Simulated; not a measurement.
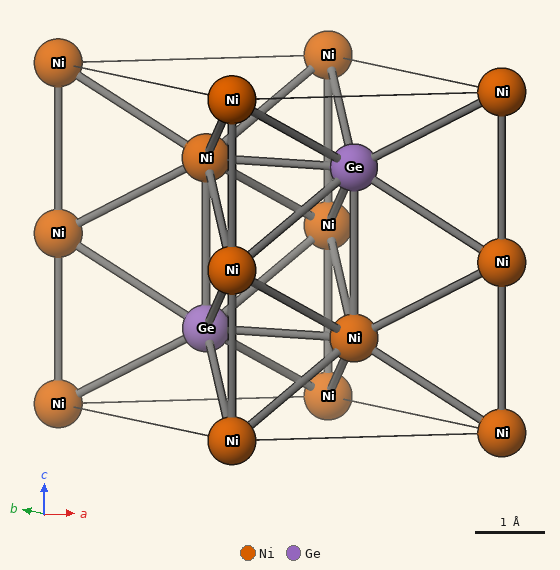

The starting point is crystalline Ni2Ge (set up in P6_3/mmc). A ball-and-stick model of the cell of the calculation, seen from a free direction.

All numbers below come from an electronic-structure code, DFT r2SCAN, scalar-relativistic, plane waves, PAW. Settings: plane-wave cutoff 500 eV; k-point mesh 12 × 12 × 8; occupations gaussian; smearing width 0.1 eV; no spin polarisation.

Now this is done to it. The crystal is put under a hydrostatic pressure of 8 GPa. Cell and atoms are relaxed at that pressure.

Input file:
```yaml
crystal:
  lattice:
    - [3.9300147111, 0.0, 0.0]
    - [-1.9650073555, 3.4034925771, 0.0]
    - [0.0, 0.0, 4.9681287664]
  atoms:
    - { symbol: Ni, position: [0.6666666667, 0.3333333333, 0.25] }
    - { symbol: Ni, position: [0.3333333333, 0.6666666667, 0.75] }
    - { symbol: Ni, position: [0.0, 0.0, 0.0] }
    - { symbol: Ni, position: [0.0, 0.0, 0.5] }
    - { symbol: Ge, position: [0.6666666667, 0.3333333333, 0.75] }
    - { symbol: Ge, position: [0.3333333333, 0.6666666667, 0.25] }
basis:
  ecutwfc: 500
kpoints:
  mp_grid: { grid: [12, 12, 8] }
hamiltonian:
  xc: r2scan
scf:
  occupations: { method: gaussian, width: 0.1 }
output:
  forces: true
  stress: true
  eigenvalues: true
relax:
  adjacent_minimum: "off"
  f_tol: 0.008
  max_steps: 50
  cell: { stress_tol: 0.08, p_target: 8.0 }
```

Launched with:
```bash
dft run input.yaml --threads 1 --pin off --max-ram 2560MiB --backend cpu --events-out ev --progress --plain --runs-dir out
```

Question: What is the effect?

Answer: Cell: a = b 3.978 → 3.936 Å (−1.1 %), c 5.037 → 4.958 Å (−1.6 %). Volume −3.7 %. The atoms keep their places relative to the cell (all moves are under 0.005 Å). Near-neighbour distances before and after: Ni–Ni 2.519 → 2.479 Å, Ge–Ni 2.519 → 2.479 Å, Ni–Ni 2.619 → 2.588 Å, Ge–Ni 2.619 → 2.588 Å. The space group stays P6_3/mmc (No. 194). Energy change: +10.1 meV per atom. Pressure: 0.0 GPa before, 8.0 GPa after. It is metallic before and after.

Drawn alike, the variant:

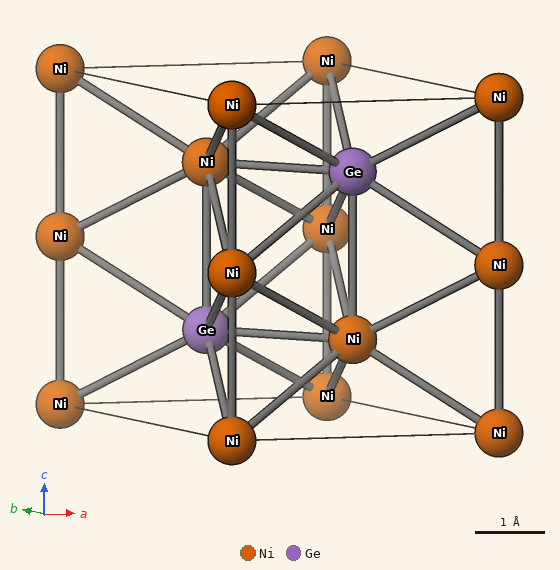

Limits of the set-up: an element that often carries a moment was run without spin polarisation.

Timing: of two of the runs behind this (inputs of 6 atoms), the shorter took 3.4 min of wall time and the longer 5 min, on one thread of Intel Xeon Platinum 8259CL (Skylake/Cascade Lake) or Intel Xeon at 2.5 GHz (Skylake/Cascade Lake). For example: r2SCAN cell relaxation, 3.4 min. The hosts were shared, so the times are rough. The program was a development build.
